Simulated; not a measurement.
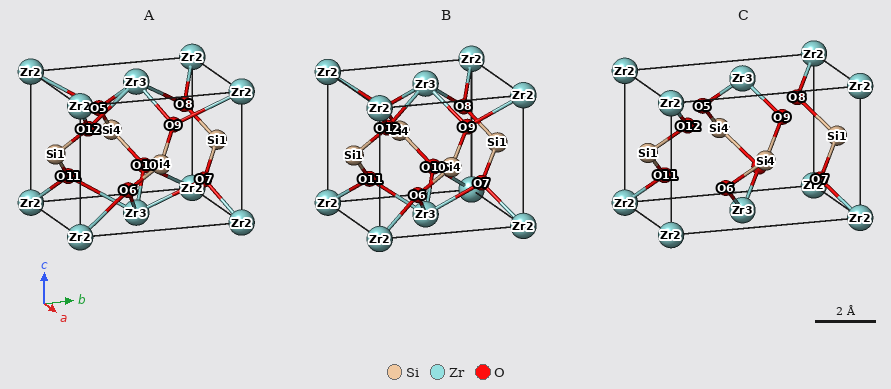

3 geometries from one relaxation of solid ZrSiO$_{4}$ (set up in Pban), in shuffled order. A ball-and-stick model of the cell of the calculation, reduced to other axes, seen slightly off an axis. Lengths and directions refer to the drawn axes.

Case: 2 of 4 Zr sites taken by Si, cell and atoms relaxed.

Computed with an electronic-structure code, DFT r2SCAN, scalar-relativistic, plane waves, PAW. (plane-wave cutoff 500 eV; k-point mesh 6 × 6 × 4; occupations gaussian; smearing width 0.02 eV; no spin polarisation; cell and atoms relaxed; force threshold 0.015 eV/Å; at most 60 steps)

### Put them in the order of the run, from the start to the converged end.

C, A, B. They are steps 0, 3, 10, at +782 meV per atom, +64.6 meV per atom relative to the last. The largest moves relative to the cell, 0.41 Å, are those of 8 atoms (O5, O6, O7, O8 and others). O12 goes along [−3 1 0]. Si and Zr stay in place. The drawn cell changes as follows: a 4.545 → 5.096 Å (+12.1 %), b 6.706 → 5.096 Å (−24.0 %), c 4.545 → 4.507 Å (−0.8 %); the volume changes by −15.5 %. Among the contacts that change: Zr2–O10 2.848 → 2.212 Å, Zr2–O11 1.894 → 2.211 Å, Si1–O11 1.894 → 1.659 Å. New bonds form, among them: Zr2–O10 (2.85 → 2.21 Å), Zr2–O5 (2.85 → 2.21 Å), Zr2–O6 (2.85 → 2.21 Å), Zr2–O9 (2.85 → 2.21 Å). Bond angles that change, for instance: O5–Zr3–O10 106.3° → 82.0°, O5–Zr3–O6 116.1° → 133.2°, O5–Zr3–O9 106.3° → 117.1°. The space group (tolerance 0.01 Å) goes from Pban (No. 50) to P4/nbm (No. 125). The energy falls by 782 meV per atom in 8 accepted moves (10 points after the start). The largest force component goes from 6.2 to 0.0014 eV/Å. Pressure: −2.45 GPa at the start and 0.00 GPa at the end. At 2 points the geometry stayed and the basis and grid were re-selected for the new cell (energy shift of 0.7 meV per atom at most each time). Cost: 4.4 min on 2 threads of Arm Neoverse V2, on a shared host, peak memory 0.88 GiB.
